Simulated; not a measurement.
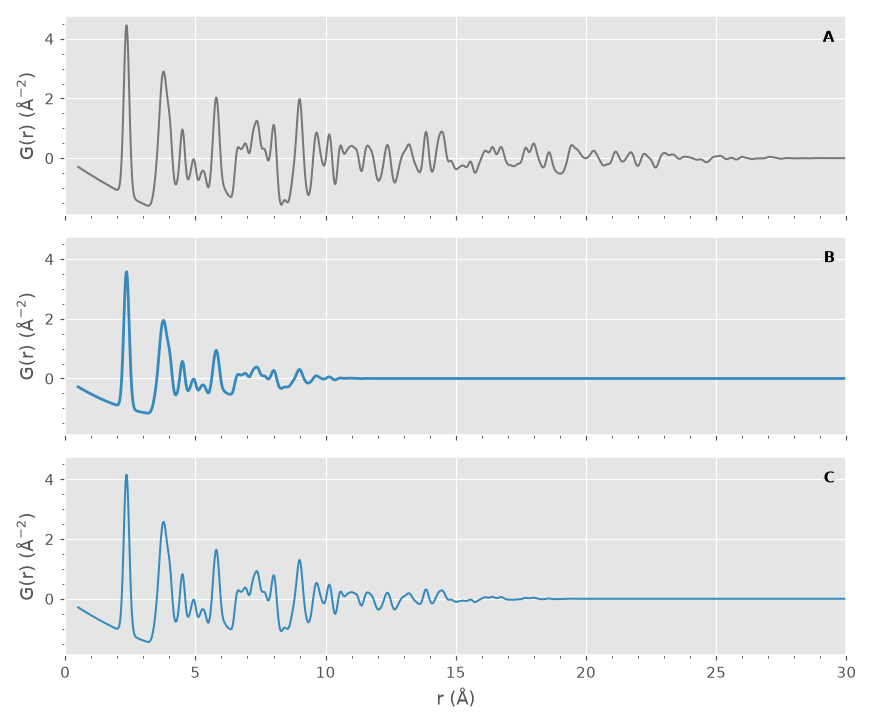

Simulated X-ray pair distribution function, G(r) = R(r)/r − 4πρ₀r, summed over the atomic distances of the structure with each pair weighted by the product of the atomic numbers (X-ray weights at Q = 0); every distance is a Gaussian of σ = 0.10 Å, for spherical particles of Si with the bulk structure: the bulk G(r) is multiplied by the envelope of a sphere of diameter D, 1 − 3r/2D + r³/2D³, with no surface relaxation. The number density is 0.0477 atoms per Å³. Basis of the simulation: the end point of a relaxation with the program, DFT r2SCAN, scalar-relativistic, plane waves, PAW.

The diameters are 12, 20 and 30 Å. Which curve belongs to which?

Answer. curve A: 30 Å; curve B: 12 Å; curve C: 20 Å. The smaller the particle, the sooner the oscillations die out.

Run time: the r2SCAN cell relaxation behind this (8 atoms in its input) took 88 s (wall time) on 4 threads (processor not recorded). The program was a development build.
